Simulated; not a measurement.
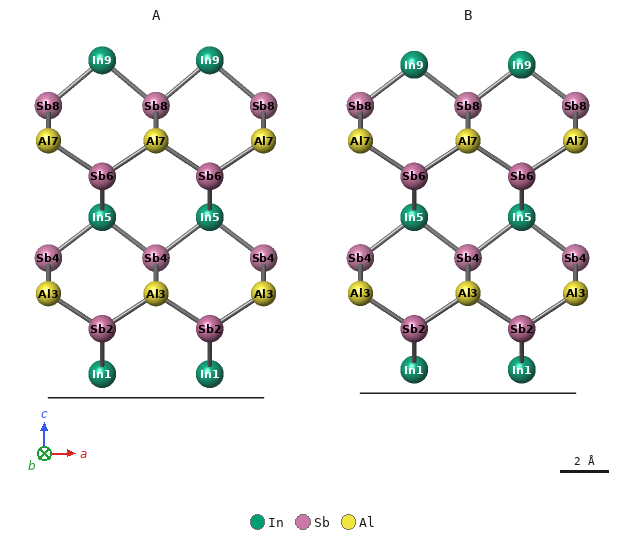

Two geometries of a slab of composition Al2In3Sb4 (cut from the P-4m2 phase), drawn at one scale. One is the start of a relaxation, the other its converged end. A ball-and-stick model of the 2 × 2 repeat of the cell, outlined in the plane, without the vacuum, seen along the b axis.

Method: DFT PBE, scalar-relativistic, plane waves, PAW. Set-up: plane-wave cutoff 420 eV; k-point mesh 8 × 8 × 1; occupations gaussian; smearing width 0.05 eV; no spin polarisation; dipole correction; atoms relaxed in a fixed cell; force threshold 0.02 eV/Å; at most 60 steps.

Which of the two is the end point?

Answer. Structure A is the relaxed one. Case: (0 0 1) slab, atoms relaxed. The slab is the (0 0 1) face of AlInSb2. The energy falls by 0.124 eV per cell of the calculation in 4 geometry steps. Largest force component: 0.68 eV/Å at the start, 0.0095 eV/Å at the end. The largest moves, 0.19 Å, are those of In1 and In9. In1 goes along the normal (−c). By element the largest moves are In 0.19 Å, Al 0.01 Å. Sb stays in place. The cell stays as it was. Near-neighbour distances that change, for instance: In1–Sb2 2.848 → 2.967 Å, Al7–Sb8 2.717 → 2.709 Å, Al3–Sb4 2.717 → 2.721 Å. Among the angles between lasting bonds that change: In9–Sb8–In9 105.6° → 99.8°, Sb8–In9–Sb8 105.6° → 99.8°. The run took 14 min on 1 thread of Intel(R) Xeon(R) Processor @ 2.50GHz (Skylake/Cascade Lake), with other jobs on the host, peak memory 1.1 GiB.
